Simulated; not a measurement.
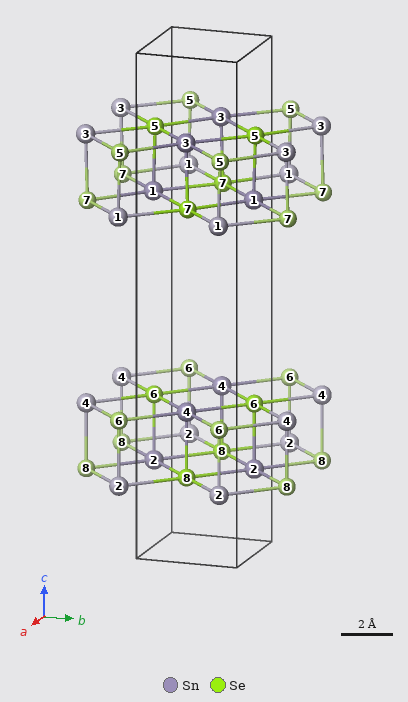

**Figure 1.** The structure (ball-and-stick view of the cell of the calculation, with the vacuum cut short, seen slightly off an axis; neighbours outside the cell are drawn fainter; atoms are numbered from 1 in the order of the input). An atom can appear more than once, as a periodic image.

Single-point calculation, with input and output: SnSe

System: SnSe (8 atoms in the cell).
Method: DFT LDA, scalar-relativistic, plane waves, PAW, no spin polarisation.

The structure derives from a Materials Project entry. It belongs to a series of runs on one base structure; here: mode 7 (23.4 1/cm) frozen in, largest displacement +0.100 A. Figures and captions count atoms from 1; the log counts them from 0 in places.

## Output
```
Engine: dft, x86_64-unknown-linux-gnu
Pseudopotentials: kind: paw
Pseudopotential: Sn, paw, valence charge 14, recommended cutoff 420 eV (normal), Sn.paw
Pseudopotential: Se, paw, valence charge 16, recommended cutoff 420 eV (normal), Se.paw
Functional definition: SPW92
  exchange = slater_x
  correlation = pw_c
Crystal: 8 atoms, lattice volume = 385.500 Å³
Basis set: ecut = 420 eV, 7445 PW (Γ)
Bands: 72, of which v1, the nominal top of the filled ones, is band 60 counted from 1 (59 counted from 0)
Symmetry: 4 space group operations
Space group: Aem2 (ITA 39), of the structure as read, at distance tolerance 7.3e-5 Å
k-points: 26 of 72 (time reversal used)
Non-local potential: Sn, projectors of the file, l = 0: 2, l = 1: 2, l = 2: 2, l = 3: 2
Non-local potential: Se, projectors of the file, l = 0: 2, l = 1: 2, l = 2: 3, l = 3: 1
PAW form: soft (Blöchl's): semilocal exchange-correlation on the pseudo side does not see the compensation charge
PAW frozen core: Sn, regenerated for the run's functional, and the local potential with it (the file was generated under x = pbe(κ = 0.804, μ = 0.2195149727645171), c = pbe(β = 0.06672455060314922))
PAW frozen core: Se, regenerated for the run's functional, and the local potential with it (the file was generated under x = pbe(κ = 0.804, μ = 0.2195149727645171), c = pbe(β = 0.06672455060314922))
PAW one-centre angular grid: Sn, 590 points (default); XC on 64 Gauss nodes
PAW one-centre angular grid: Se, 590 points (default); XC on 64 Gauss nodes
Initial density: superposition of atomic densities (neutral atoms: chi_scale 0, normalization atom), corrected by the library's trained network
Initial wavefunctions: pseudopotential atomic-orbital guess
Functional: x = slater, c = lda
SCF iter   1: F=—  HF=-45053.620763 eV  |F-HF|=—  |Δ(HF+E_count)|=         —  Δρ=4.18e-3  dr2=7.76e-2  ethr=1.77e-3  ⟨swp⟩=7.2  Hψ=7257  notcnv=0  defer=3
preconditioner: auto → Resta (q_TF=auto, 2.246 Å⁻¹)  ε∞=2.1  [insulator: Δε(μ)=1.467 eV  Ē_g=16.474 eV  σ=0.050 eV  W_gap=1.00  n_scr=78 (ndim 8)  ℏωp=16.9 eV  f_vac=0.435  D(μ)=0.00/eV (n_scr^D=0)  ε∞_Penn≈2.1  vacuum switching on, ρ_ref=2.0e-2 e/Å³]
SCF iter   2: F=—  HF=-45053.591680 eV  |F-HF|=—  |Δ(HF+E_count)|=   2.91e-2  Δρ=1.96e-3  dr2=1.20e-2  ethr=6.47e-5  ⟨swp⟩=2.0  Hψ=2603  notcnv=0  defer=158
SCF iter   3: F=—  HF=-45053.588065 eV  |F-HF|=—  |Δ(HF+E_count)|=   3.61e-3  Δρ=4.04e-4  dr2=1.39e-3  ethr=1.00e-5  ⟨swp⟩=2.0  Hψ=2768  notcnv=0  defer=158
SCF iter   4: F=—  HF=-45053.587684 eV  |F-HF|=—  |Δ(HF+E_count)|=   3.81e-4  Δρ=1.36e-4  dr2=9.31e-5  ethr=1.16e-6  ⟨swp⟩=2.3  Hψ=2964  notcnv=0  defer=158
SCF iter   5: F=—  HF=-45053.587644 eV  |F-HF|=—  |Δ(HF+E_count)|=   4.04e-5  Δρ=3.64e-5  dr2=8.37e-6  ethr=7.76e-8  ⟨swp⟩=2.0  Hψ=3094  notcnv=0  defer=158
SCF iter   6: F=—  HF=-45053.587641 eV  |F-HF|=—  |Δ(HF+E_count)|=   2.88e-6  Δρ=1.53e-5  dr2=8.89e-7  ethr=6.97e-9  ⟨swp⟩=2.0  Hψ=3274  notcnv=0  defer=158
SCF iter   7: F=-45053.587641 eV  HF=-45053.587641 eV  |F-HF|=2.06e-8  |Δ(HF+E_count)|=   1.77e-7  Δρ=5.19e-6  dr2=8.78e-8  ethr=8.33e-11  ⟨swp⟩=16.9  Hψ=17217  notcnv=0
SCF 1 converged in 7 iterations: F = -45053.587641 eV  dr2 = 8.78e-8
  greatest PAW one-centre occupation: 1.000 electrons in one spin orbital (limit 2), on the Se atom at site 6 (counted from 0), in its partial waves of l = 2
```

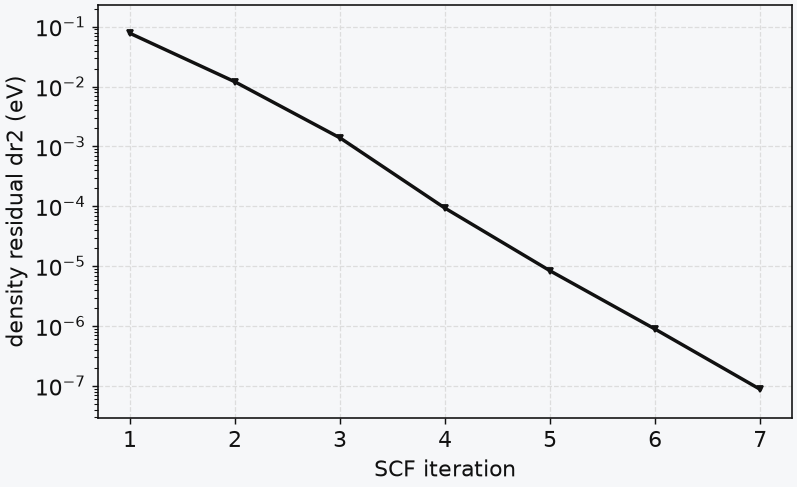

**Figure 2.** Convergence of the self-consistent field: density residual dr2 against the SCF iteration. The residual falls at every step.

```
WARN: The output density's exchange-correlation potential varies sharply where the density is thin. Do not read a vacuum level from v_tot or v_xc, or from such a field of the output density. On a cell that repeats whose density bears no net charge and no dipole along the vacuum's axis use v_es (v_loc + v_h of the components); under efield.dipole_correction with no amplitude use v_es + v_field, which holds any external_charges[].barrier, or the levels of the report's work_function block, which leave it out; under a non-zero efield.amplitude the vacuum is tilted and has no level; on a cell that repeats and bears such a dipole with no correction it is tilted too, and efield.dipole_correction with no amplitude gives each side of its ramp a level where efield: is served; in a cell that repeats whose density bears a net charge (total_charge, or a fill off its count) it is curved and has none; of a slab under crystal.periodic whose density bears no net charge use v_es, which has a level on each side, short of where the two are joined; of another it falls or rises all the way out and has none; of a slab beside external_charges read slab_vacuum_level instead, which it has where they leave it neutral. The grid or the basis barely resolves most such structure, and the values can differ between equally converged runs; as a rule a tighter scf.convergence.dr2_threshold does not remove it. Where the density itself ripples (under the LDA too) a higher basis.ecutwfc lessens it. The files hold the spikes' plane waves up to the density's cutoff. Files: v_tot_of_output_density and the like, and their columns of v_z.tsv (output.write_potential); v_xc_of_output_density and the like, and their columns of v_comp_z.tsv (output.write_potential_components). Measured: with its Gaussian average of σ = 0.25 Å subtracted twice, the exchange-correlation potential is over 0.1 eV at 26 of the grid points where the equally averaged density (valence and model cores) is under 1e-3 e/Å³, and 0.268 eV at the most among them, at an averaged density of 6.0e-5 e/Å³. The input density's (outcome.potential() and, of a run that writes arrays, v_tot and v_xc) is over 0.1 eV, so measured, at 26 points of its own thin density, 0.268 eV at the most. See output.write_potential in the manual, Limitations
SCF converged after 7 iterations
Free energy (F): -45053.587641 eV
Harris-Foulkes:  -45053.587641 eV  (|F-HF|=2.06e-8)
Internal energy: -45053.587641 eV  (E = F + TS)
E sigma→0 (E₀):  -45053.587641 eV
Fermi energy:    3.427047 eV
--- Per-component energies (eV) ---
  E_band       = -2623.944642
  E_kinetic    = 1225.571416
  E_local      = -33502.534597  (includes V_loc(G=0)·N_el)
  E_nonlocal   = -2470.387478
  E_hartree    = 16730.400309
  E_xc         = -1934.020751
  E_vxc        = -791.703865  (∫ρ·V_xc dr)
  E_paw        = -23274.548927  (= ΣΔE_a)
  E_vpaw       = -545.671865  (= ΣTr[D̂ρ^β])
  E_aug_tail   = -0.002459  (compensation charges beyond the density's cutoff)
  E_ewald      = -1838.634196
  E_core_change = 10.569042  (= ΣΔE_core)
  E_smearing   = -0.000000  (= −TS)
  E_closure    = -0.000000  (closes the sum)
  Σ components = -45053.587641   (vs F -45053.587641, Δ=0.00e0)
--- Forces (eV/Å), atoms counted from 1 ---
  atom   1  Sn     0.06724564     0.06724564    -0.02375170
  atom   2  Sn    -0.00001231    -0.00001231    -0.00116807
  atom   3  Sn     0.06724564     0.06724564     0.02375170
  atom   4  Sn    -0.00001231    -0.00001231     0.00116807
  atom   5  Se    -0.06726248    -0.06726248    -0.00269837
  atom   6  Se     0.00002127     0.00002127     0.00152361
  atom   7  Se    -0.06726248    -0.06726248     0.00269837
  atom   8  Se     0.00002127     0.00002127    -0.00152361
  max |Σ_I F_I| component: 1.58e-5 eV/Å
--- Stress (GPa, compression-positive) ---
        0.154550       0.135488       0.000000
        0.135488       0.154550       0.000000
        0.000000       0.000000       0.024104
  P = ⅓ Tr σ = 0.1111 GPa (1.111 kbar)
--- Band table (eV; the first three rows and the last of 26) ---
  k-point 0: bands = ["-44.7361", "-44.7360", "-44.7332", "-44.7331", "-44.7243", "-44.7242", "-44.7169", "-44.7167", "-44.7166", "-44.7165", "-44.6976", "-44.6975", "-44.6952", "-44.6951", "-44.6872", "-44.6872", "-44.6863", "-44.6863", "-44.6861", "-44.6861", "-18.3686", "-18.3683", "-18.3419", "-18.3379", "-18.3375", "-18.3356", "-18.3332", "-18.3278", "-18.3275", "-18.3271", "-18.3259", "-18.3257", "-18.3158", "-18.3158", "-18.3113", "-18.3050", "-18.2956", "-18.2956", "-18.2924", "-18.2866", "-11.0491", "-11.0011", "-9.8468", "-9.7903", "-3.5243", "-3.5161", "-2.5560", "-2.5533", "-0.8451", "-0.8014", "-0.5815", "-0.5426", "-0.5426", "-0.5288", "0.6873", "0.7357", "0.7357", "0.7415", "2.1283", "2.1377", "4.1786", "4.3161", "6.0664", "6.2973", "6.4469", "7.0948", "7.4322", "7.4349", "7.4350", "7.5629", "7.6052", "7.9343"]
  k-point 1: bands = ["-44.7361", "-44.7360", "-44.7332", "-44.7331", "-44.7243", "-44.7242", "-44.7169", "-44.7167", "-44.7166", "-44.7165", "-44.6976", "-44.6975", "-44.6952", "-44.6951", "-44.6872", "-44.6872", "-44.6863", "-44.6863", "-44.6861", "-44.6861", "-18.3686", "-18.3683", "-18.3419", "-18.3380", "-18.3375", "-18.3356", "-18.3332", "-18.3278", "-18.3275", "-18.3272", "-18.3259", "-18.3257", "-18.3158", "-18.3158", "-18.3113", "-18.3050", "-18.2956", "-18.2956", "-18.2924", "-18.2866", "-11.0491", "-11.0011", "-9.8468", "-9.7903", "-3.5243", "-3.5161", "-2.5560", "-2.5533", "-0.8450", "-0.8016", "-0.5815", "-0.5426", "-0.5426", "-0.5288", "0.6873", "0.7357", "0.7357", "0.7414", "2.1287", "2.1373", "4.2414", "4.2447", "6.0664", "6.2973", "6.7858", "6.7891", "7.0948", "7.4349", "7.4349", "7.4893", "7.9006", "7.9121"]
  k-point 2: bands = ["-44.7361", "-44.7360", "-44.7332", "-44.7331", "-44.7243", "-44.7242", "-44.7168", "-44.7167", "-44.7166", "-44.7165", "-44.6976", "-44.6975", "-44.6951", "-44.6951", "-44.6872", "-44.6872", "-44.6863", "-44.6863", "-44.6861", "-44.6861", "-18.3637", "-18.3636", "-18.3405", "-18.3382", "-18.3382", "-18.3347", "-18.3321", "-18.3318", "-18.3290", "-18.3280", "-18.3272", "-18.3237", "-18.3154", "-18.3127", "-18.3098", "-18.3037", "-18.2981", "-18.2962", "-18.2938", "-18.2880", "-10.9105", "-10.8625", "-9.8217", "-9.7660", "-4.0367", "-4.0284", "-3.0708", "-3.0691", "-0.9143", "-0.8758", "-0.3495", "-0.3154", "-0.0946", "-0.0884", "0.8575", "0.9072", "1.4626", "1.4759", "2.0494", "2.0575", "4.2226", "4.3454", "5.9422", "5.9836", "6.3483", "6.3797", "6.4439", "6.6891", "6.7001", "7.4787", "7.5502", "7.5603"]
  k-point 25: bands = ["-44.7361", "-44.7361", "-44.7330", "-44.7330", "-44.7243", "-44.7241", "-44.7169", "-44.7166", "-44.7166", "-44.7165", "-44.6976", "-44.6976", "-44.6949", "-44.6949", "-44.6871", "-44.6871", "-44.6863", "-44.6863", "-44.6861", "-44.6861", "-18.3731", "-18.3731", "-18.3723", "-18.3697", "-18.3295", "-18.3251", "-18.3235", "-18.3235", "-18.3220", "-18.3220", "-18.3183", "-18.3114", "-18.3114", "-18.3084", "-18.3081", "-18.3006", "-18.2963", "-18.2963", "-18.2901", "-18.2881", "-9.7434", "-9.7203", "-9.6872", "-9.6872", "-3.7385", "-3.4921", "-3.4754", "-3.4754", "-2.4689", "-2.4531", "-2.4531", "-2.2332", "-0.9860", "-0.9432", "-0.9237", "-0.9237", "0.8753", "0.8753", "0.8936", "0.9056", "6.0266", "6.2643", "6.2643", "6.2705", "7.1958", "7.2081", "7.2081", "7.3944", "8.1179", "8.1205", "8.1206", "8.1759"]
```

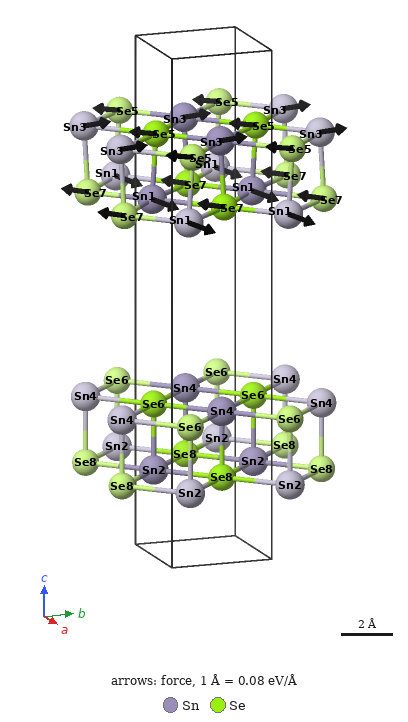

**Figure 3.** Forces on the atoms as black arrows (ball-and-stick view of the cell of the calculation, with the vacuum cut short, seen slightly off an axis; neighbours outside the cell are drawn fainter; atoms are numbered from 1 in the order of the input); the smallest are left out. The largest act on Sn1, Sn3 (0.10 eV/Å); Se5, Se7 (0.10 eV/Å). The geometry is not a stationary point of this energy.

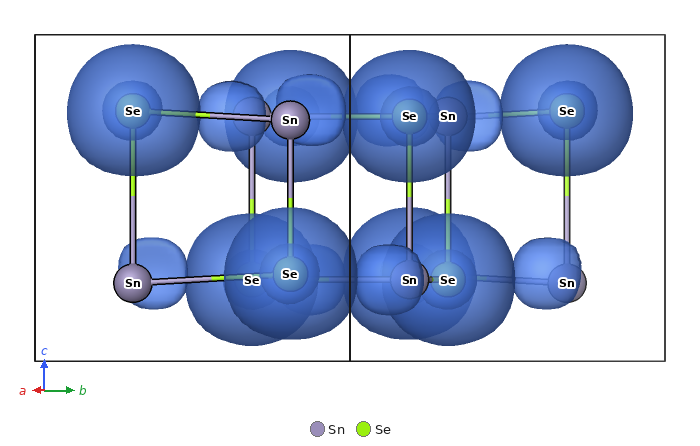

**Figure 4.** Isosurface of the ELF at 0.65 (blue), seen along [110]. Only the valence region is drawn (cores and ρ < 0.01 e/Å³ removed). Sticks mark near contacts. The outline is the cell set on symmetry axes. Profiles from the grid: Sn–Se (2.67 Å): the ELF is about 0.55 at the midpoint. Sn–Se (2.80 Å): the ELF peaks at about 0.80 in the valence shell of Se, 0.8 Å from its nucleus, and drops to about 0.30 between the two atoms. The fields are those of the smooth PAW valence density.

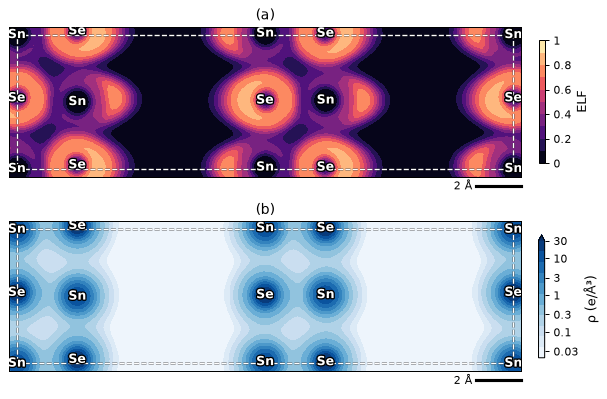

**Figure 5.** (a) electron localisation function; (b) valence charge density (pseudo) on the (010) plane of the conventional cell. The section cuts through Sn and Se sites. Sn–Se (2.68 Å): the density is about 0.39 e/Å³ at the midpoint; the ELF is about 0.55 at the midpoint. Sn–Se (2.80 Å): ρ is about 0.32 e/Å³ halfway; the ELF peaks at about 0.80 in the valence shell of Se, 0.8 Å from its nucleus, and drops to about 0.30 between the two atoms. Sn–Se (2.96 Å): the density is about 0.24 e/Å³ at the midpoint; the ELF peaks at about 0.80 in the valence shell of Se, 0.8 Å from its nucleus, and drops to about 0.30 between the two atoms. The density dies away to nearly zero in the voids.

The run was set up as follows.

## The input
```yaml
crystal:
  lattice:
    - [4.1898989384, 0.0, 0.0]
    - [0.0, 4.1898989384, 0.0]
    - [0.0, 0.0, 21.9592458066]
  atoms:
    - { symbol: Sn, position: [0.48878891, -0.01121109, 0.1890816672] }
    - { symbol: Sn, position: [0.4999967938, -3.2062e-06, 0.6890816672] }
    - { symbol: Sn, position: [-0.01121109, 0.48878891, 0.3109183328] }
    - { symbol: Sn, position: [-3.2062e-06, 0.4999967938, 0.8109183328] }
    - { symbol: Se, position: [0.5168764639, 0.0168764639, 0.3108891074] }
    - { symbol: Se, position: [0.4999809786, -1.90214e-05, 0.8108891074] }
    - { symbol: Se, position: [0.0168764639, 0.5168764639, 0.1891108926] }
    - { symbol: Se, position: [-1.90214e-05, 0.4999809786, 0.6891108926] }
basis:
  ecutwfc: 420
kpoints:
  mp_grid: { grid: [6, 6, 2] }
hamiltonian:
  xc: lda
scf:
  occupations: { method: gaussian, width: 0.05 }
output:
  forces: true
  stress: true
  eigenvalues: true
  write_density: true
  write_potential: true
  elf: true
  volumetric_format: npy
```

Launch command:
```bash
dft run input.yaml --threads 2 --pin off --max-ram 5120MiB --backend cpu --events-out ev --progress --plain --runs-dir out
```

## Key numbers

```tsv
quantity	value
outcome	converged
space group (tolerance 0.01 Å)	Aem2 (39)
electrons treated	120
free energy	−45053.5876 eV
Fermi energy	3.427 eV
gap on the k-point mesh	1.47 eV
pressure	0.11 GPa
largest force (length of the vector)	0.098 eV/Å
hardware	2 threads of Intel Xeon @ 2.70GHz, 189 GiB of memory available, shared host
wall time	42 s (CPU time 81 s)
peak memory	0.89 GiB
```

Warnings of the run: the exchange-correlation potential is rough where the density is thin.
